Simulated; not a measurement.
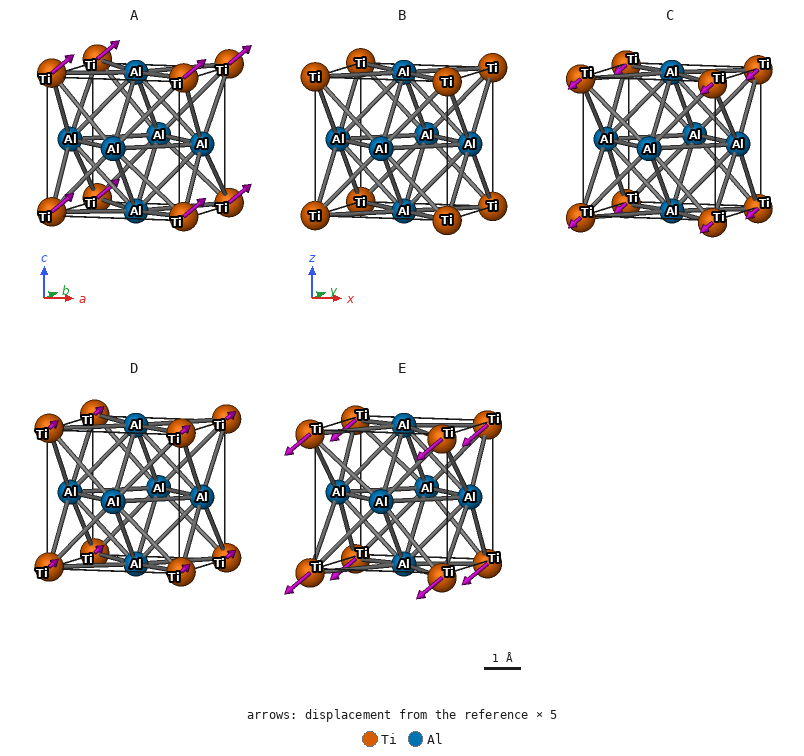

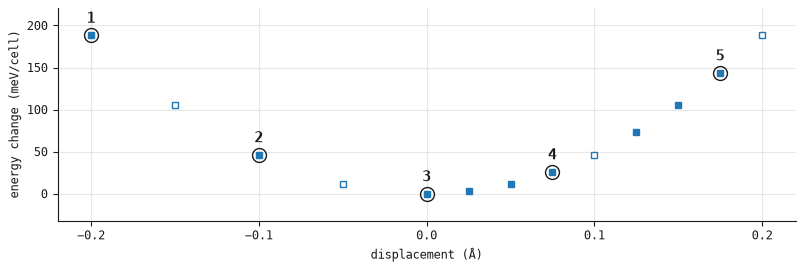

Energy scan for crystalline TiAl₃ (Pm-3m), in which the Ti atom (one in each cell of 4 atoms) is moved along Cartesian [1 1 1], all else fixed. The frames are shuffled; the numbered points of the plot belong to them. Hollow markers are points alike by symmetry, not computed again. Style: ball-and-stick. Shown: the cell of the calculation, slightly off an axis. Purple arrows: displacements from the reference.

These are results of DFT PBEsol, scalar-relativistic, plane waves, PAW, not measurements. (plane-wave cutoff 420 eV; k-point mesh 12 × 12 × 12; occupations gaussian; smearing width 0.15 eV; no spin polarisation). Energies (free energies at the smearing named) are counted from the relaxed crystal.

Match the frames to the points.

Answer. Point 1 is frame E (the displacement −0.20 Å, 188.4 meV/cell); 2 is frame C (the displacement −0.10 Å, 46.4 meV/cell); 3 is frame B (the displacement 0.00 Å, 0.0 meV/cell); 4 is frame D (the displacement 0.075 Å, 26.1 meV/cell); 5 is frame A (the displacement 0.175 Å, 143.6 meV/cell). Of the computed points the lowest is at the displacement 0.00 Å, 0.0 meV/cell. At the ends of the scan the energy is 188.4 meV/cell (−0.20 Å) and 188.4 meV/cell (0.20 Å). A fit over the points gives a curvature at zero of about 9.3 eV/Å². The well is symmetric. At the highest point the shortest interatomic distance is 2.63 Å, against 2.79 Å in the reference. The distortion takes the space group from Pm-3m to R3m.

Cost: 8 of the runs behind this (PBEsol single point; inputs of 4 atoms) took 2.2 to 7.5 s of wall time each (median 7.4 s), on one thread of Intel Xeon 6975P-C (Granite Rapids). Launch command: `dft run input.yaml --threads 1 --pin off --max-ram 2560MiB --backend cpu --events-out ev --progress --plain --runs-dir out`. The hosts were shared, so the times are rough. The program was a development build.
